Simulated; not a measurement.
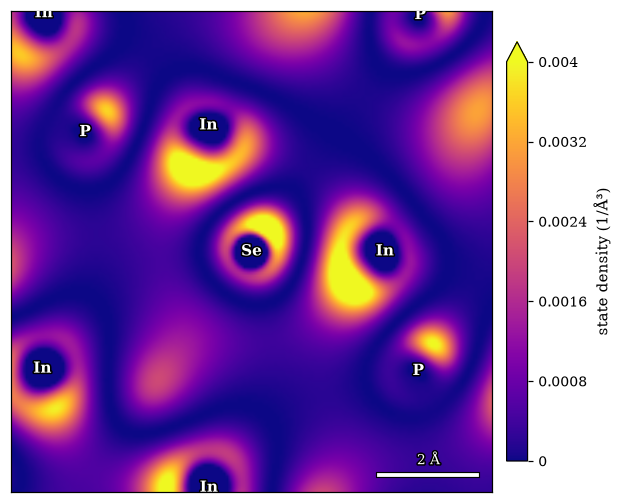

Se on a phosphorus site in InP (48-site supercell, relaxed). Density of the Kohn–Sham states between +0.52 and +0.58 eV from the Fermi level, scaled to one electron: a map on a plane through the defect site (centre) and two of its neighbours; periodic copies of the defect may show near the edges.

Host space group P6_3mc; k mesh 1×1×1 (Γ alone, too coarse to place levels well against the band edges), Gaussian smearing of 0.05 eV; spin-polarised. The host cell comes from a database of computed structures, not from a measurement. The defect started at one place with small seeded moments; other sites and spin states weren't tried.

Level of theory: DFT PBE, scalar-relativistic, plane waves, PAW.

In a PAW calculation such maps are meaningful between the atoms, not at the nuclei.

**Is this a localised defect state, and where does it sit?**

The summed density of these states is spread over much of the cell: about 10 % lies on the five atoms within 2.8 Å of the site, out of 48.
- Shares are sums over atomic cells sized by the Bader volumes.
- Projected on a minimal set of atomic orbitals, a measure other than the cells, its character is In 5s (40 %), P 3s (25 %) and In 5p (25 %).
- The window holds 2 spin-orbitals, empty.
- The perfect supercell's gap on this k mesh is 0.6 eV (semilocal functionals narrow gaps, and a coarse mesh can miss the band edges).

Run times: 29 s (state densities), 7.4 s (perfect supercell) and 2.6 min (neutral defect), on 8 threads of AMD EPYC 7R43 64-Core Processor (Zen 3) (shared host).
